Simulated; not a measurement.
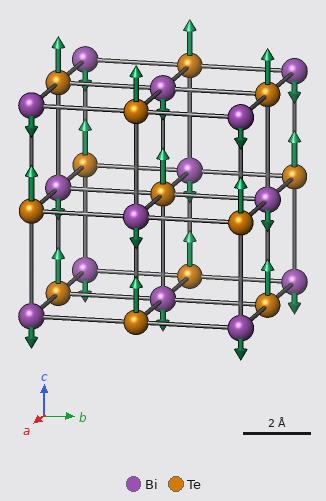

One vibrational mode of crystalline BiTe at 0.98 times its rest volume at the zone centre. Displacements are drawn as green arrows; their common scale and sign are arbitrary. Style: ball-and-stick. Shown: the conventional cell (4 times the calculation's cell), slightly off an axis. Lengths and directions refer to the drawn axes.

Level of theory: DFT PBE, scalar-relativistic, plane waves, PAW. Set-up: plane-wave cutoff 420 eV; k-point mesh 12 × 12 × 12; occupations fermi dirac; smearing width 0.15 eV; no spin polarisation.

The frequencies depend somewhat on the k-mesh and the smearing.

### Describe the mode and give its frequency.

This is the T₁u mode (triply degenerate; one member of the set is drawn) at 11.3 meV, the only optical level, infrared-active by symmetry. The Te sublattice moves against the Bi sublattice, along c; it stretches short Bi–Te bonds (3.23 Å); the kinetic energy is shared as Te 62 %, Bi 38 %. In this calculation the crystal has no gap, so free carriers would screen its infrared response.

The PBE phonon run behind this took 4.6 min (wall time) on 2 threads of Intel Xeon at 2.5 GHz (Skylake/Cascade Lake), with a peak memory of 1.8 GiB. The command was `dft run input.yaml --threads 2 --pin off --max-ram 6144MiB --backend cpu --events-out ev --progress --plain --runs-dir out`. The host was shared, so the time is rough. The program was a development build.
